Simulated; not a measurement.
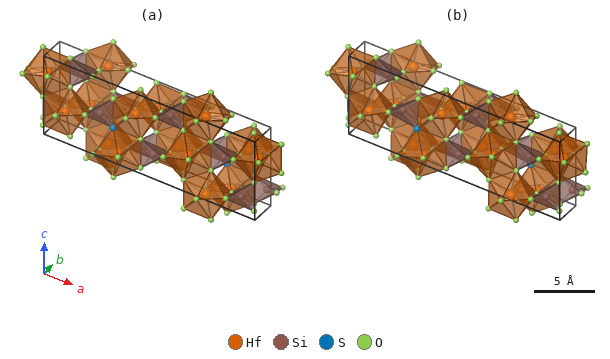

The structure of a defect cell of composition Hf6Si6SO23 before (left) and after (right) a relaxation, at one scale.

A polyhedral model of the conventional cell (2 times the calculation's cell) (origin shifted), seen slightly off an axis. Lengths and directions refer to the drawn axes.

Computed with DFT PBE, scalar-relativistic, plane waves, PAW. Set-up: plane-wave cutoff 420 eV; k-point mesh 2 × 2 × 2; occupations gaussian; smearing width 0.02 eV; no spin polarisation; atoms relaxed in a fixed cell; force threshold 0.03 eV/Å; at most 40 steps.

> Summarise the run.

A Si atom moves most: 0.33 Å along [−1 0 2]. Largest moves by element: Si 0.33 Å, O 0.27 Å, Hf 0.24 Å, S 0.13 Å. The lattice vectors keep their values. Some distances before and after: S–Si 1.638 → 1.982 Å, Hf–S 2.276 → 2.481 Å, Hf–O 2.139 → 1.955 Å, Hf–Hf 3.647 → 3.475 Å. Bond angles that change, for instance: Hf–O–Si 99.1° → 112.1°, Hf–S–Si 149.5° → 158.1°, Hf–O–Si 149.5° → 141.5°. After 6 geometry steps the energy has fallen by 4.229 eV per cell of the calculation. Largest force component: 16 eV/Å at the start, 0.0045 eV/Å at the end.

Limits of the set-up: the periodic images lie only 6.6 Å apart, so the values are limited by the cell's size.

Time and hardware: the PBE relaxation behind this (36 atoms in its input) took 48 s of wall time on 8 threads of Arm Neoverse V1, with a peak memory of 2.3 GiB. Launch command: `dft run input.yaml --threads 8 --pin off --max-ram 16384MiB --backend cpu --events-out ev --progress --plain --runs-dir out`. The host was shared, so the time is rough. The program was a development build.
